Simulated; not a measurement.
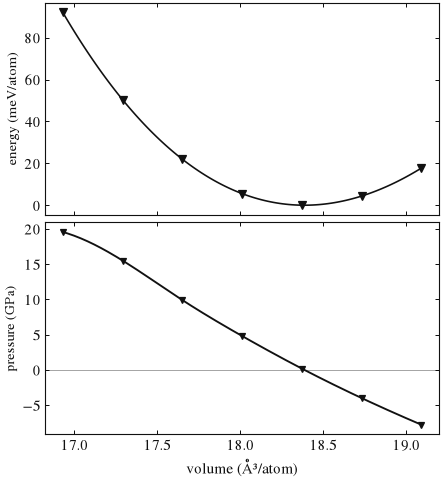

**Figure.** Energy and pressure against volume for Ta, space group Im-3m (No. 229).

A third-order Birch–Murnaghan fit gives V0 = 18.39 Å³/atom, B0 = 224 GPa and B′ = 3.9. The energy is 91.99 meV/atom at volume 16.93 Å³/atom and 17.71 meV/atom at 19.09 Å³/atom; the lowest computed point is at volume 18.37 Å³/atom (0.01 meV/atom). The pressure falls from 19.55 GPa at volume 16.93 Å³/atom to −7.78 GPa at 19.09 Å³/atom, and changes sign near 18.39 Å³/atom.

How it was computed, with an electronic-structure code: plane-wave DFT, no spin polarisation; energies at scaled volumes of the given cell, shape and fractions fixed, counted from the fit's minimum, third-order Birch-Murnaghan fit. Level: PBE0.

k mesh 6×6×6; occupations Fermi–Dirac; smearing width 0.05 eV; potentials built-in PAW; wave cutoff 420 eV; density cutoff 1680 eV.

Cell as given: a = 2.860 Å, b = 2.860 Å, c = 2.860 Å, α = 109.47°, β = 109.47°, γ = 109.47°; 1 atom.

Note: coarse k mesh.

Timing: the PBE0 equation of state behind this took 95 s (wall time) on 2 threads of AMD EPYC 7R13 (Zen 3). The host was shared, and the program was a development build.
